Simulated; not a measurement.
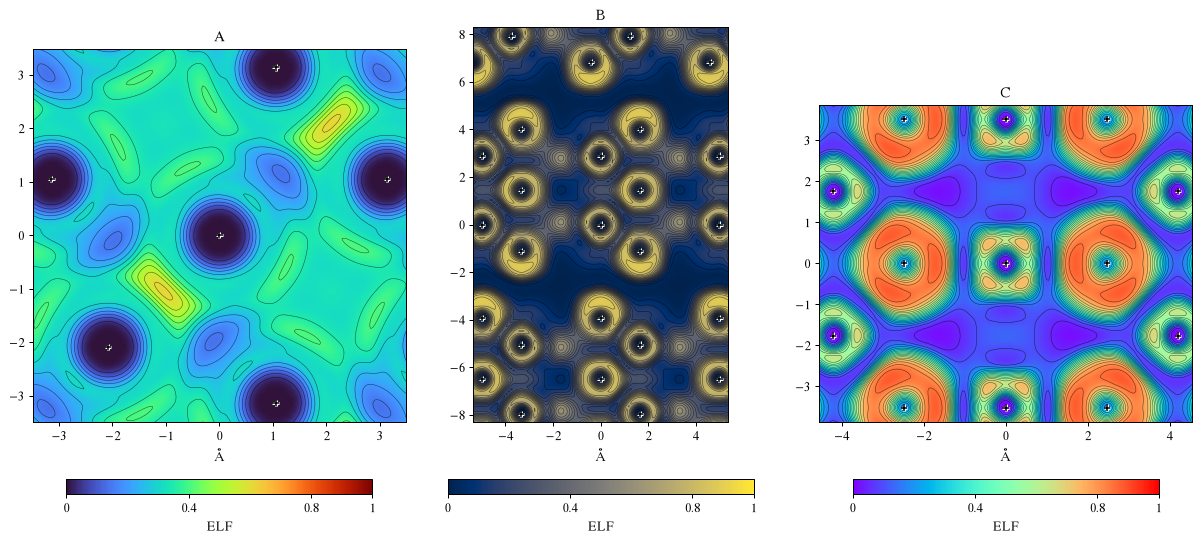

The ELF of 3 systems, each on a plane through atoms (crosses mark nuclei in the plane).

These are results of an electronic-structure code, DFT PBEsol, scalar-relativistic, plane waves, PAW, not measurements.

System 1: W₂N₃, the (010) plane of the conventional cell. Space group C2/m; a cell that goes back to a database of computed crystals (as listed there, or changed since), not necessarily the ambient phase.

```xyz
20
Lattice="4.3270 2.4982 0.0000 -1.4423 2.4982 0.0000 -0.3604 -0.2081 15.8944" Properties=species:S:1:pos:R:3 pbc="T T T"
W     2.7044    3.2269   10.4698
W     1.2621    0.7287   10.4698
W     2.7045    1.5614    5.4246
W    -0.1802    1.5614    5.4246
W     2.7045    1.5614    2.5226
W    -0.1802    1.5614    2.5226
W     2.7044    3.2269   13.3718
W     1.2621    0.7287   13.3718
N     2.7044    3.2269    6.5355
N     1.2621    0.7287    6.5355
N     2.7045    1.5614    9.3589
N    -0.1802    1.5614    9.3589
N     2.7045    1.5614   14.4827
N    -0.1802    1.5614   14.4827
N     2.7044    3.2269    1.4117
N     1.2621    0.7287    1.4117
N     2.7044    3.2269    3.9736
N     1.2621    0.7287    3.9736
N     2.7044    1.5614   11.9208
N    -0.1802    1.5614   11.9208
```

System 2: CoSn₂, the (001) plane of the conventional cell. Space group I4/mcm; computed without spin polarisation.

```cif
data_structure
_symmetry_space_group_name_H-M 'P 1'
_symmetry_Int_Tables_number 1
_cell_length_a 6.2796
_cell_length_b 6.2796
_cell_length_c 5.3975
_cell_angle_alpha 90.000
_cell_angle_beta 90.000
_cell_angle_gamma 90.000
_cell_volume 212.84
loop_
_atom_site_label
_atom_site_type_symbol
_atom_site_fract_x
_atom_site_fract_y
_atom_site_fract_z
_atom_site_occupancy
Co1 Co 0.00000 0.00000 0.25000 1
Co2 Co 0.50000 0.50000 0.75000 1
Co3 Co 0.00000 0.00000 0.75000 1
Co4 Co 0.50000 0.50000 0.25000 1
Sn1 Sn 0.16633 0.66633 0.00000 1
Sn2 Sn 0.66633 0.16633 0.50000 1
Sn3 Sn 0.33367 0.16633 0.00000 1
Sn4 Sn 0.83367 0.66633 0.50000 1
Sn5 Sn 0.83367 0.33367 0.00000 1
Sn6 Sn 0.33367 0.83367 0.50000 1
Sn7 Sn 0.16633 0.33367 0.50000 1
Sn8 Sn 0.66633 0.83367 0.00000 1
```

System 3: TiCl₂, the (100) plane of the cell of the magnetic structure. Space group P4₂/mnm; started from the rutile prototype, which need not be the ambient phase; spin-polarised.

```cif
data_structure
_symmetry_space_group_name_H-M 'P 1'
_symmetry_Int_Tables_number 1
_cell_length_a 8.4015
_cell_length_b 8.4015
_cell_length_c 3.5156
_cell_angle_alpha 90.000
_cell_angle_beta 90.000
_cell_angle_gamma 90.000
_cell_volume 248.15
loop_
_atom_site_label
_atom_site_type_symbol
_atom_site_fract_x
_atom_site_fract_y
_atom_site_fract_z
_atom_site_occupancy
Ti1 Ti 0.00000 0.00000 0.00000 1
Ti2 Ti 0.50000 0.50000 0.00000 1
Ti3 Ti 0.50000 0.00000 0.50000 1
Ti4 Ti 0.00000 0.50000 0.50000 1
Cl1 Cl 0.00000 0.29395 0.00000 1
Cl2 Cl 0.50000 0.79395 0.00000 1
Cl3 Cl 0.50000 0.20605 0.00000 1
Cl4 Cl 0.00000 0.70605 0.00000 1
Cl5 Cl 0.79395 0.00000 0.50000 1
Cl6 Cl 0.29395 0.50000 0.50000 1
Cl7 Cl 0.20605 0.00000 0.50000 1
Cl8 Cl 0.70605 0.50000 0.50000 1
```

Question: Which map belongs to which system?

Answer: Panel A is system 2, CoSn₂: the plane holds Sn. Sn–Sn (2.95 Å): the ELF peaks at about 0.60 between the atoms. Panel B is system 1, W₂N₃: the plane holds W and N. W–N (2.00 Å): the ELF peaks at about 0.80 in the valence shell of N, 0.6 Å from its nucleus, and is about 0.35 at the midpoint. Panel C is system 3, TiCl₂: the plane holds Ti and Cl. Ti–Cl (2.47 Å): the ELF peaks at about 0.90 in the valence shell of Cl, 0.7 Å from its nucleus, and is about 0.30 at the midpoint.

Wall-clock times: PBEsol single point (2 runs, 6 to 10 atoms), 31 to 85 s each on 1 to 2 threads; PBEsol cell relaxation (6 atoms), 94 s on 2 threads. They ran on various Arm Neoverse and Intel Xeon processors. Launch command of the longest: `dft run input.yaml --threads 2 --pin off --max-ram 5120MiB --backend cpu --events-out ev --progress --plain --runs-dir out`. The times give a sense of scale, and aren't a controlled comparison. The hosts were shared, so the times are rough. The program was a development build.
